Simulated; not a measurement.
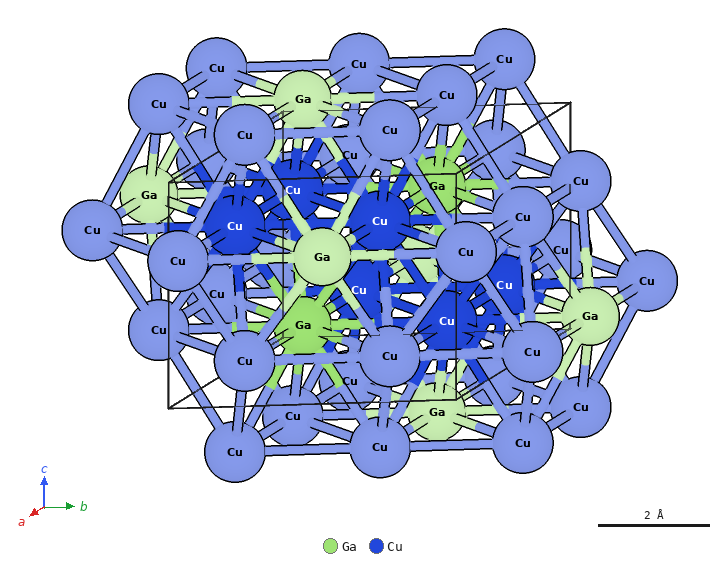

Drawn in the ball-and-stick manner and seen slightly off an axis. Atoms at the boundary of the simulation cell (the box) are drawn once for each face, edge or corner they touch. Bonds that leave the box are completed with the atoms at their other ends, in fainter colours.

Full input:
```yaml
crystal:
  lattice:
    - [5.247630511, 0.0, 0.0]
    - [-2.6238152555, 4.5445813322, 0.0]
    - [0.0, 0.0, 4.2481015335]
  atoms:
    - { symbol: Ga, position: [0.3333333333, 0.6666666667, 0.75] }
    - { symbol: Ga, position: [0.6666666667, 0.3333333333, 0.25] }
    - { symbol: Cu, position: [0.1652264892, 0.3304529785, 0.25] }
    - { symbol: Cu, position: [0.6695470215, 0.8347735108, 0.25] }
    - { symbol: Cu, position: [0.1652264892, 0.8347735108, 0.25] }
    - { symbol: Cu, position: [0.8347735108, 0.6695470215, 0.75] }
    - { symbol: Cu, position: [0.3304529785, 0.1652264892, 0.75] }
    - { symbol: Cu, position: [0.8347735108, 0.1652264892, 0.75] }
basis:
  ecutwfc: 420
kpoints:
  mp_grid: { grid: [12, 12, 10] }
  band_path:
    path:
      - [[0.0, 0.0, 0.0], [0.5, 0.0, 0.0], [0.33333333, 0.33333333, 0.0], [0.0, 0.0, 0.0], [0.0, 0.0, 0.5], [0.5, 0.0, 0.5], [0.33333333, 0.33333333, 0.5], [0.0, 0.0, 0.5]]
      - [[0.5, 0.0, 0.5], [0.5, 0.0, 0.0]]
      - [[0.33333333, 0.33333333, 0.5], [0.33333333, 0.33333333, 0.0]]
    npoints: 14
hamiltonian:
  xc: pbe
scf:
  occupations: { method: gaussian, width: 0.1 }
  n_extra_bands: 20
output:
  forces: true
  stress: true
  eigenvalues: true
  populations: true
  dos: { projected: true, de: 0.02, nscf_kmesh: { grid: [15, 15, 12] } }
  bader: true
  write_density: true
  write_potential: true
  elf: true
  volumetric_format: npy
```
Run as:
```sh
dft run input.yaml --threads 1 --pin off --max-ram 2560MiB --backend cpu --events-out ev --progress --plain --runs-dir out
```

Electronic-structure method: DFT PBE, scalar-relativistic, plane waves, PAW. Parameters: a 420 eV plane-wave basis, a 12×12×10 grid in reciprocal space, Gaussian smearing of 0.1 eV, no spin polarisation.

> State the Bader charges by element.

Ga +0.24 e; Cu -0.08 e. Little charge moves, as in a metallic or covalent solid.

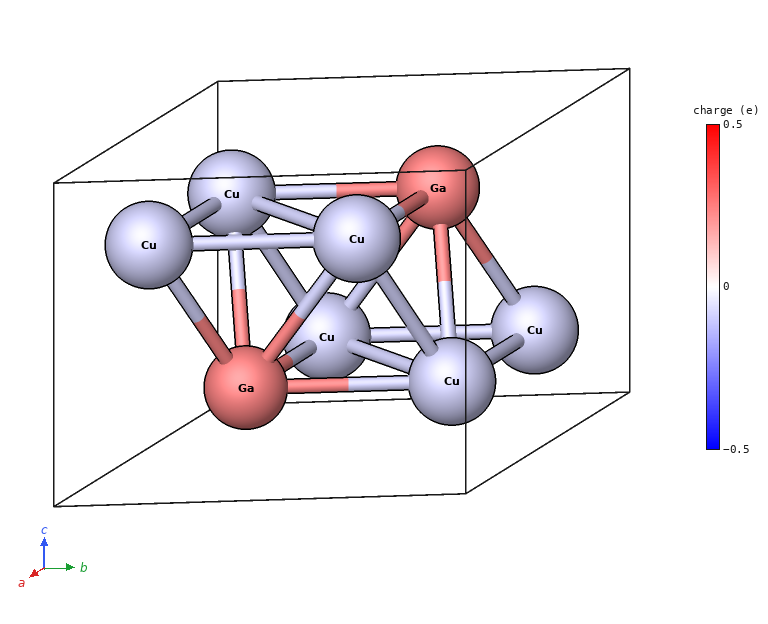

The atoms coloured by those charges.

Provenance: a structure listed in the Materials Project. Earlier steps of the study, as a rule a relaxation of our own, may have changed the cell and positions, so they can lie some per cent off the listed ones. The program was used for an electronic-structure calculation on it.

Time and hardware: the PBE single point behind this (8 atoms in its input) took 4.7 min of wall time on one thread of Arm Neoverse V1, with a peak memory of 1.2 GiB. The host was shared, so the time is rough. The program was a development build.
